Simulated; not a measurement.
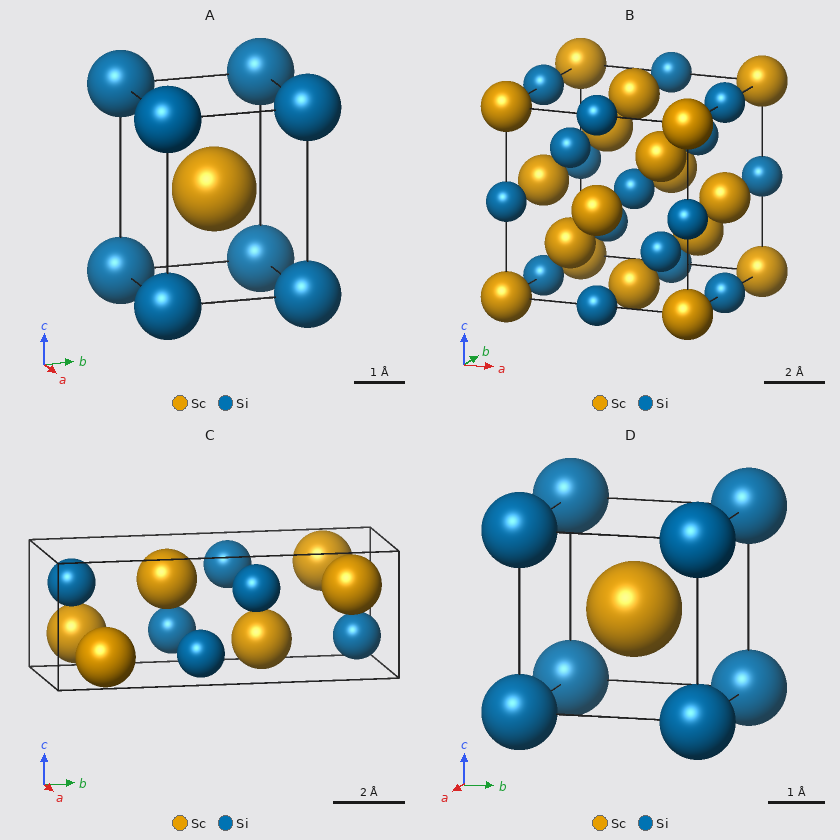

Four structures of ScSi, each relaxed to rest (conventional cells in solid outline, small ones repeated, each panel with its own scale). Method: DFT PBE, scalar-relativistic, plane waves, PAW, without spin polarisation.

Give the type and space group of each panel.

A: CuAu (L1₀) type, P4/mmm; B: 16 atoms a cell on a face-centred cubic lattice, Fd-3m; C: 8 atoms a cell on a base-centred orthorhombic lattice, Cmcm; D: caesium chloride (CsCl, B2) type, Pm-3m.

Rank them by energy, lowest first.

C, then A (+307 meV/atom), D (+430 meV/atom) and B (+865 meV/atom), energies at zero smearing.

Collect the results in a table.

| panel | structure | E − E(lowest) (meV/atom) | volume (Å³/atom) | gap (eV) |
| --- | --- | --- | --- | --- |
| C | Cmcm | 0 | 18.2 | metal |
| A | P4/mmm | 307 | 17.5 | metal |
| D | Pm-3m | 430 | 18.3 | metal |
| B | Fd-3m | 865 | 17.9 | metal |

Some of these may be structure types tried for this composition rather than known phases, and the most stable form need not be among them. Gaps are taken on the k-mesh, the band path or extra points of each run.

Wall time of the runs: PBE single point (4 atoms), 33 s; PBE cell relaxation (3 runs, 2 to 4 atoms), 9.5 s to 2.3 min each. They ran on one thread of AMD EPYC 7R43 (Zen 3) or Arm Neoverse V2 (where recorded). Each time covers all that its run computed. Some hosts were shared, so the times are rough. The program was a development build.
